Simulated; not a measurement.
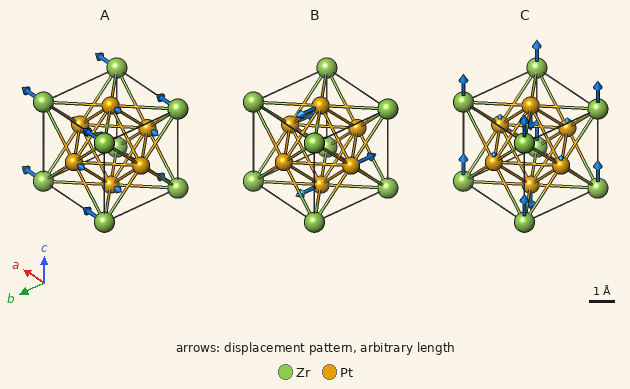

Modes of solid ZrPt₃ relaxed at 6 GPa, space group Pm-3m (No. 221), at the zone centre (one member of each degenerate set). Displacements are drawn as blue arrows; their common scale and sign are arbitrary. The picture is a ball-and-stick view of the cell of the calculation, seen from a free direction.

All numbers below come from an electronic-structure code, DFT PBEsol, scalar-relativistic, plane waves, PAW.

The frequencies depend somewhat on the k-mesh and the smearing.

Which are infrared-active and which Raman-active?

Answer. A is T₁u, infrared-active by symmetry (190 cm⁻¹). B is T₂u, silent by symmetry (neither infrared- nor Raman-active) (124 cm⁻¹). C is T₁u, infrared-active by symmetry (149 cm⁻¹). The crystal has a centre of inversion, so no mode is both. In a metal the free carriers screen the infrared response.

The PBEsol phonon run behind this took 3.5 min of wall time on one thread of Arm Neoverse V2, with a peak memory of 1.8 GiB. The host was shared, and the program was a development build.
